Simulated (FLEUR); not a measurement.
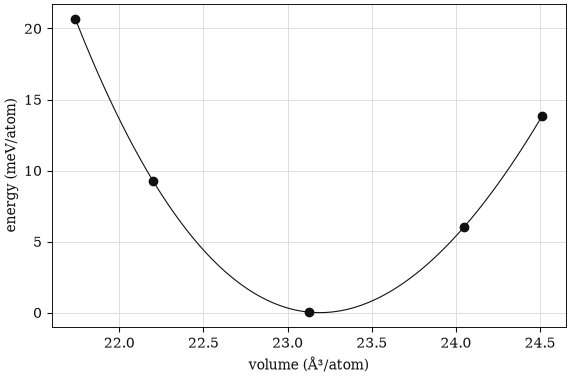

The picture above shows the energy against volume for YbAs, space group Fm-3m (No. 225).

Cell as given: a = 4.029 Å, b = 4.029 Å, c = 4.029 Å, α = 60.00°, β = 60.00°, γ = 60.00°; 2 atoms.

Computed with FLEUR MaX-R8.1 (later development tree): all-electron LAPW DFT, collinear spins; energies at scaled volumes of the given cell, shape and fractions fixed, counted from the fit's minimum, third-order Birch-Murnaghan fit. Level: WC, collinear spin.

- k mesh: 8×8×8
- occupations: Fermi–Dirac
- smearing width: 0.05 eV
- potentials: all electron
- program settings: basis FLAPW, kmax 4.41 1/bohr

Q: How stiff is the solid, and where is its volume at rest?

A: A third-order Birch–Murnaghan fit gives V0 = 23.19 Å³/atom, B0 = 65 GPa and B′ = 4.3.
